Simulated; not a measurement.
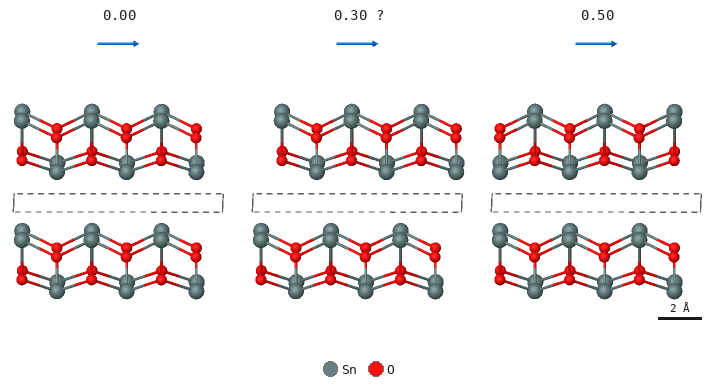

Energy scan for crystalline SnO (Pmn2_1), in which the crystal above a cut along the (0 1 0) plane of the conventional cell (between a plane of Sn below and one of Sn above, 3.04 Å apart) is slid rigidly by fractions of an in-plane lattice vector 3.32 Å long (a generalised stacking fault). One cut stands in each cell, which starts 11.4 Å high; nothing is relaxed, and the dashed outline marks the cut, the arrow on top the direction of slip. The picture is a ball-and-stick view of the layers on both sides of the cut, seen from the side, nearly along the cut plane.

All numbers below come from DFT PBEsol, scalar-relativistic, plane waves, PAW. Settings: plane-wave cutoff 420 eV; k-point mesh 7 × 8 × 3; occupations gaussian; smearing width 0.05 eV; no spin polarisation. Energies (free energies at the smearing named) are counted from the relaxed crystal.

```json
{"slip (fraction of the lattice vector)": "0.00", "γ (mJ/m²)": "0.0"}
{"slip (fraction of the lattice vector)": "0.10", "γ (mJ/m²)": "5.1"}
{"slip (fraction of the lattice vector)": "0.20", "γ (mJ/m²)": "19.9"}
{"slip (fraction of the lattice vector)": "0.30", "γ (mJ/m²)": "?"}
{"slip (fraction of the lattice vector)": "0.40", "γ (mJ/m²)": "69.2"}
{"slip (fraction of the lattice vector)": "0.50", "γ (mJ/m²)": "82.6"}
```

> Estimate the missing energy from the other rows, and compare with the calculation.

A straight line between the two neighbours gives 44.5 mJ/m². A cubic through the four nearest rows (0.10, 0.20, 0.40, 0.50) gives, with Lagrange weights, (−0.1667)(5.1) + (0.6667)(19.9) + (0.6667)(69.2) + (−0.1667)(82.6) = 44.8 mJ/m². The calculation gives 43.2 mJ/m², so the cubic is 1.6 mJ/m² too high and the straight line 1.3 mJ/m² too high, as the curve bends upwards here.

The whole profile:

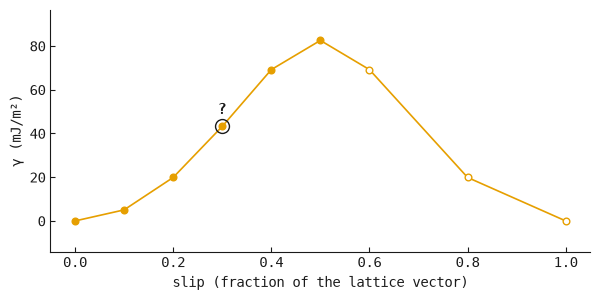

Limits of the set-up: without a dispersion correction the spacing of layers or molecules that only dispersion holds together is unreliable.

Timing: 6 of the runs behind this (PBEsol single point; inputs of 8 atoms) took 27 to 35 s of wall time each (median 30 s), on 2 threads of Intel Xeon at 2.5 GHz (Skylake/Cascade Lake). Launch command: `dft run input.yaml --threads 2 --pin off --max-ram 5120MiB --backend cpu --events-out ev --progress --plain --runs-dir out`. The hosts were shared, so the times are rough. The program was a development build.
